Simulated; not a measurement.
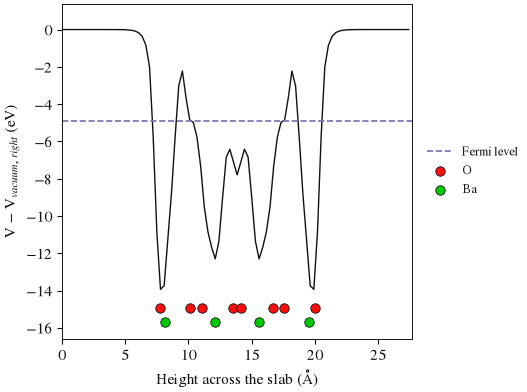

Plane-averaged electrostatic potential energy of an electron across the slab; circles at the bottom mark the heights of the atoms (positions after relaxation).

Calculation on a (101) slab cut from BaO$_{2}$ (I4/mmm), ended by O planes, 12 atoms in the cell.

Computed with an electronic-structure code: DFT PBE, scalar-relativistic, plane waves, PAW, no spin polarisation, 8×7×1 k mesh, Gaussian smearing of 0.05 eV.

Question: What is the work function?

Answer: The work function is 4.91 eV, the same on both faces. The two vacuum levels agree, so the slab has no net dipole along its normal.

Question: How thick are slab and vacuum?

Answer: The outermost atoms are 12.3 Å apart, which leaves 15.4 Å of vacuum in a cell 27.7 Å high.

Cost: the PBE relaxation behind this (12 atoms in its input) took 12 min on one thread (processor not recorded). The program was a development build.
